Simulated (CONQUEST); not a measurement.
# Energy of ZrN along an even scaling of the cell

System: ZrN (Fm-3m, 4 atoms in the cell).
Method: Kohn-Sham DFT of a periodic cell, PBE, PseudoDojo NC PBE, no spin polarisation (CONQUEST 1.3).

The 6 runs differ only in the geometry, by an even scaling of the cell at fixed fractional positions. The structure derives from an entry of the Crystallography Open Database.

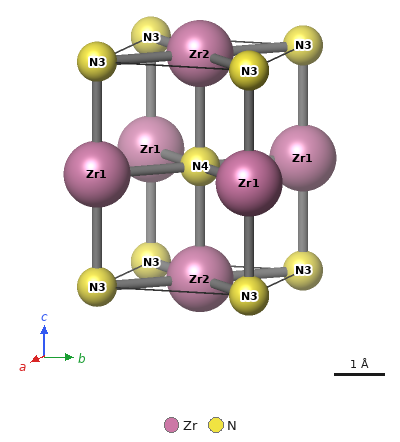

Figure 1. The structure of run 4 (ball-and-stick view of the cell of the calculation, seen slightly off an axis; atoms are numbered from 1 in the order of the input).

### Input of run 4
```
IO.Title ZrN
IO.Coordinates coords.dat
IO.FractionalAtomicCoords T
IO.Iprint 2
IO.Iprint_init 1
General.NumberOfSpecies 2
General.PseudopotentialType hamann
AtomMove.TypeOfRun static
AtomMove.FullStress T
Grid.PointsAlongX 36
Grid.PointsAlongY 36
Grid.PointsAlongZ 48
DM.SolutionMethod diagon
Diag.MPMesh T
Diag.GammaCentred T
Diag.MPMeshX 8
Diag.MPMeshY 8
Diag.MPMeshZ 6
Diag.kT 0.00183747
minE.SCTolerance 1e-6
SC.MaxIters 100
IO.AtomChargeOutput T
%block ChemicalSpeciesLabel
1 91.220 Zr
2 14.010 N
%endblock
```

Command:
```bash
OMP_NUM_THREADS=1 Conquest
```

Lattice vectors (Å) and fractional positions of run 4:
```
   3.252691    0.000000    0.000000
   0.000000    3.252691    0.000000
   0.000000    0.000000    4.600000
Zr  0.000000  0.000000  0.500000
Zr  0.500000  0.500000  0.000000
N   0.000000  0.000000  0.000000
N   0.500000  0.500000  0.500000
```

Run 5 has the same physical settings and fractional positions; its lattice vectors (Å) are:
```
   3.274233    0.000000    0.000000
   0.000000    3.274233    0.000000
   0.000000    0.000000    4.630464
```

### Results, with one run withheld

| run | volume per atom (Å³) | free energy per atom, from the lowest run given (meV) | pressure (GPa) |
| --- | --- | --- | --- |
| 1 | 11.437 | 43.07 | 18.81 |
| 2 | 11.680 | 19.26 | 12.92 |
| 3 | 11.924 | 5.00 | 6.05 |
| 4 | 12.167 | 0.00 | 0.87 |
| 5 | 12.410 | ? | ? |
| 6 | 12.654 | 9.63 | −7.47 |

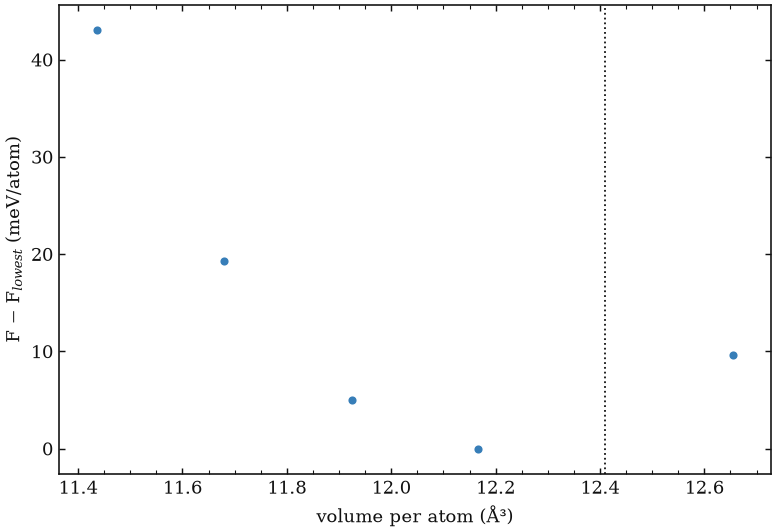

Figure 2. Free energy per atom of the runs given; the dotted line marks run 5.

Fit the runs given and predict run 5.

A cubic polynomial in V^(−2/3) (the Birch–Murnaghan form), fitted to the 5 runs given, misses them by at most 0.20 meV per atom. With x = V^(−2/3) − 0.19121 Å⁻², it reads F = 3.9098 + 3120.2 x + 5.9803e+05 x² + 5.7649e+06 x³ (meV per atom). At run 5 it gives 1.75 meV per atom, and the run itself gives 1.98. The slope of the fit gives a pressure −dF/dV of −3.32 GPa there, and the run prints −3.23 GPa. The two needn't agree exactly: the fit is approximate, and the printed stress carries an error of its own. The fit has its minimum at 12.219 Å³ per atom, where V d²F/dV² gives 228 GPa: the bulk modulus at this level, since symmetry fixes the shape and the positions.

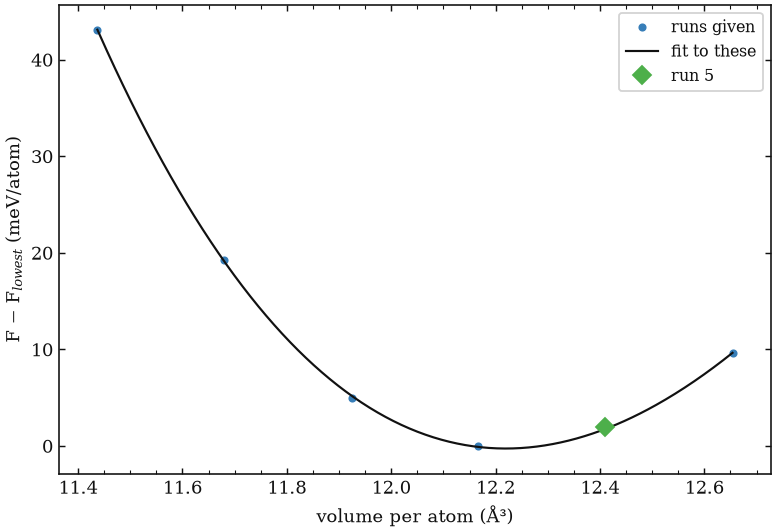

Figure 3. The fit and the withheld run.

### Some lines of the output (run 5)
```
[...]
          DFT Total Energy                 :      -122.206513052835902 Ha
          Free Energy (E-TS)               :      -122.209645795139849 Ha
          DFT Total Energy                 :      -122.200760933302405 Ha
          Free Energy (E-TS)               :      -122.207260251667762 Ha
          DFT Total Energy                 :      -122.206619348567145 Ha
          Free Energy (E-TS)               :      -122.207239396609182 Ha
          DFT Total Energy                 :      -122.206653999274550 Ha
          Free Energy (E-TS)               :      -122.207238661353472 Ha
          DFT Total Energy                 :      -122.206657543521658 Ha
          Free Energy (E-TS)               :      -122.207237821977330 Ha
          DFT Total Energy                 :      -122.206657080852466 Ha
      | Free Energy as E-TS      =      -122.207237821977330 Ha
      |* DFT total energy        =      -122.206657080852466 Ha
    force: Average pressure:     -3.22650337 GPa
```

Notes: With a small basis of atomic orbitals these values can differ much from converged plane-wave results.

Timing: 6 timed runs behind this (PBE equation of state) needed 6.1 to 6.6 min of wall time each (median 6.5 min), on one thread of AMD EPYC 7R43 (Zen 3). The hosts were shared with other jobs, which can slow a run.
